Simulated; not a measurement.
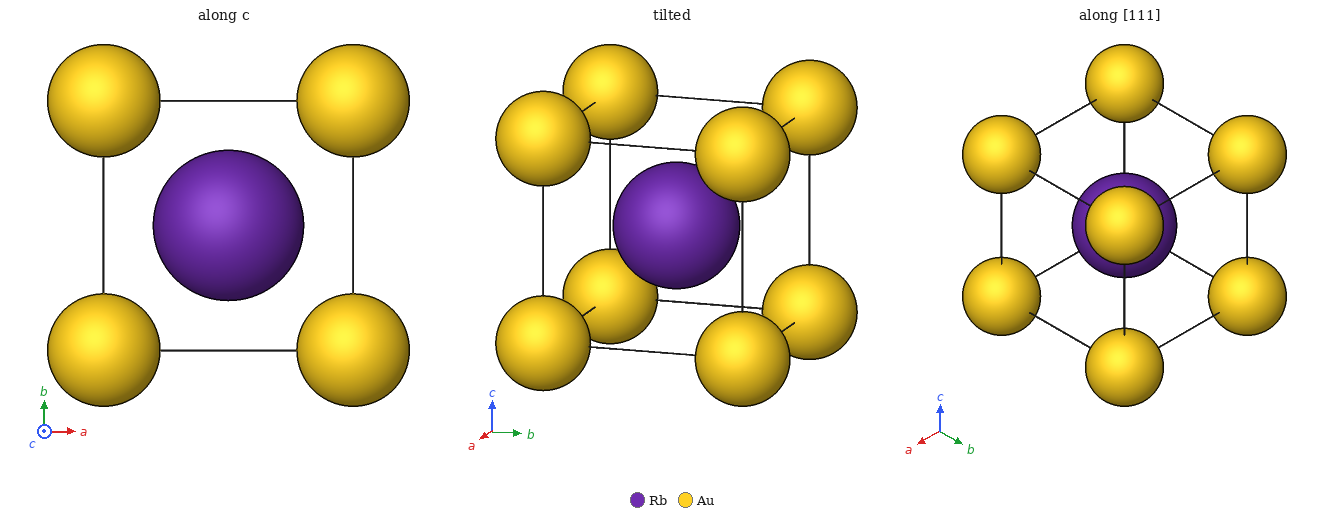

Drawn in the spheres-only manner and seen along the c axis, slightly off an axis and along [111]. Lines trace the edges of the conventional unit cell.

### What is the formula unit?

RbAu. The cell holds 1 Rb, 1 Au, counting shared atoms by their share.

### Identify the Bravais lattice.

Primitive cubic.

### Identify the space group.

Pm-3m (No. 221), with Rb on 1b and Au on 1a.

### Identify the structure type.

Caesium chloride (CsCl, B2) type.

Its origin is a measured structure from the Crystallography Open Database. It was relaxed with DFT PBE, scalar-relativistic, plane waves, PAW under a constraint or pressure on the cell, so some stress remains.

At this level of theory the cell isn't at rest (compressed, at 50 GPa), so its distances can differ from those at equilibrium, the more so the softer the solid.

Timing: the run behind this (2 atoms in its input) took 12 s of wall time on one thread (processor not recorded). The program was a development build.
